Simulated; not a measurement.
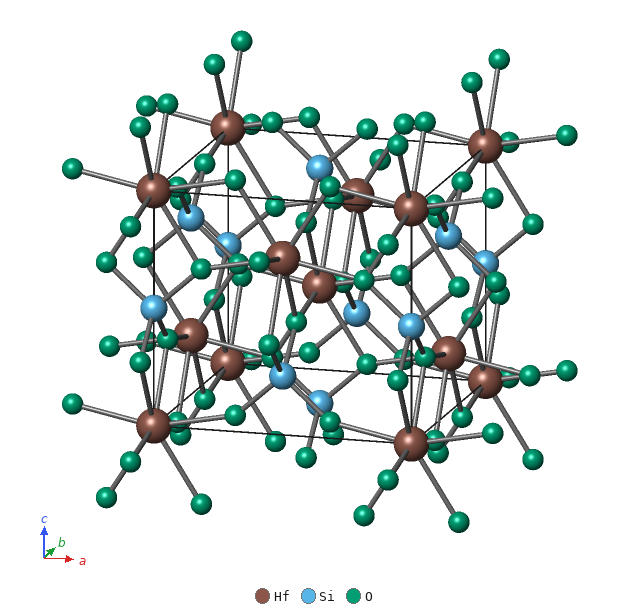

Ball-and-stick drawing of the structure, looking slightly off an axis. The parallelepiped is the conventional unit cell. A few atoms beyond the faces are included.

The box has a = 6.645 Å, b = 6.645 Å, c = 6.014 Å, α = 90.00°, β = 90.00°, γ = 90.00°.

Counted as bonded: Hf–O up to 2.70 Å, O–Si up to 2.05 Å (cut-off distances).

The composition is HfSiO$_{4}$.

To which lattice type does it belong?

Body-centred tetragonal.

What are the neighbours of Hf?

Each Hf has eight O at about 2.1 to 2.3 Å. Some metal-metal contacts may not be counted.

In how many dimensions do the bonds extend?

The bonds build a three-dimensional framework.

The model was built from a structure as deposited in the Crystallography Open Database. Earlier steps of the study, as a rule a relaxation of our own, may have changed the cell and positions, so they can lie some per cent off the listed ones. The program was used for an electronic-structure calculation on it.

Run time: a run of the PBE single point behind this (48 atoms in its input) took 13 s (wall time) on 4 threads of Intel Xeon Platinum 8259CL (Skylake/Cascade Lake), with a peak memory of 2.1 GiB. The host was shared, and the program was a development build.
